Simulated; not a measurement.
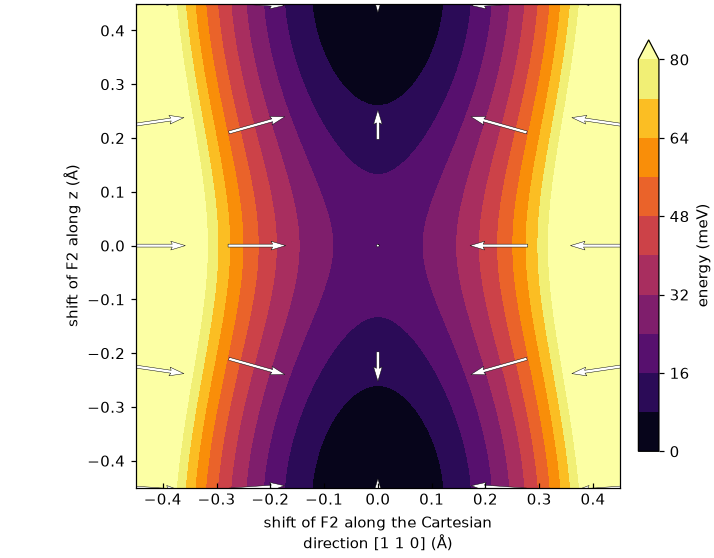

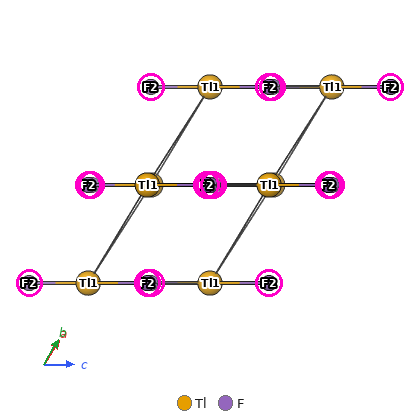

Energy landscape of TlF (Fmmm, No. 69; 2 atoms in the cell). 
- Atom F2 is moved over a plane while all other atoms and the cell stay fixed (its periodic images move with it) (x along [1 0 0], y along [0 1 0], z along [0 0 1] of the conventional cell).
- First axis: shift of F2 along the Cartesian direction [1 1 0]. Second axis: shift of F2 along z.
- The scan uses a 5 × 5 grid; 9 points were computed and 16 follow by symmetry.
- Points are written as (first, second).
- Energies: meV per cell, counted from the lowest grid point.
- The reference cell is the one listed in the database, not relaxed at this level.
- The calculation used an electronic-structure code, DFT PBE+D3(BJ), scalar-relativistic, plane waves, PAW. Settings: cutoff 420 eV, k-mesh 8×8×8, gaussian smearing 0.05 eV, no spin polarisation.

Drawn: filled contours, arrows along the force (downhill), their lengths compressed, one colour for all values above the top of the scale. Between grid points the surface is interpolated. The second picture is the reference structure; rings mark the moved atoms.

### Where are the wells?

The lowest grid point is at (0.000 Å, −0.450 Å). It lies on the edge of the grid, but the force there points inwards, so the minimum lies inside the range. The reference structure, at (0.000 Å, 0.000 Å), is a saddle of this map. The highest grid point, (−0.450 Å, 0.000 Å), lies 165 meV above the lowest.
